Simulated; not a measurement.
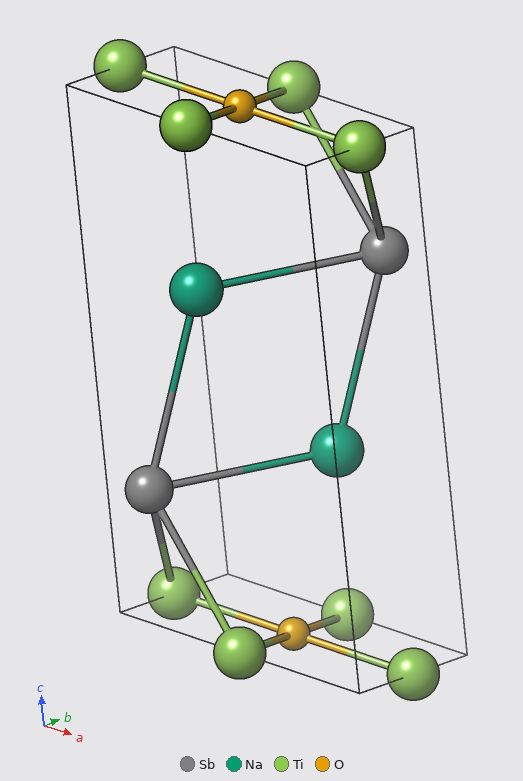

The crystal in a ball-and-stick representation, seen slightly off an axis. The edges of the cell (the run's own, in a reduced setting) are marked.

```xyz
7
Lattice="0.0000 -4.1901 0.0000 4.1901 0.0000 0.0000 -2.0950 2.0950 8.3537" Properties=species:S:1:pos:R:3 pbc="T T T"
Sb    0.0000    0.0000    2.0298
Sb    2.0950   -2.0950    6.3239
Na    0.0000    0.0000    5.3263
Na    2.0950   -2.0950    3.0274
Ti    0.0000   -2.0950    0.0000
Ti    2.0950    0.0000    0.0000
O     2.0950   -2.0950    0.0000
```

Setup: unnamed code, DFT, PAW plane waves, r2SCAN; a cutoff energy of 500 eV, k-points about 0.35 Å⁻¹ apart, cold smearing of 0.065 eV, collinear spins.

> Give the magnetic order and the moments.

In the lowest state found: ferromagnetic (within this cell). Site moments: 2 Ti +0.5 μB. The net spin moment of the whole cell is 1.6 μB, including what lies between the atoms and on sites without an arrow.

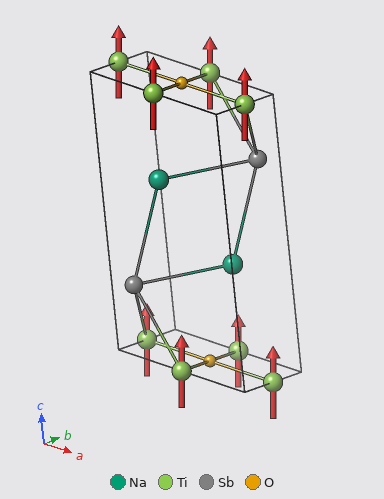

Arrows are the site magnetic moments above 0.25 μB (those induced on non-metal atoms are left out); longer means larger, and red and blue are up and down (without spin-orbit coupling the axis itself is arbitrary).

Shown is a structure as deposited in the Crystallography Open Database, scaled to 102.7 % of the listed volume, as it stood before any relaxation. It went into a calculation with the program.

Timing: the run behind this (7 atoms in its input) needed 2.7 min of wall time on 2 threads (processor not recorded). The program was a development build.
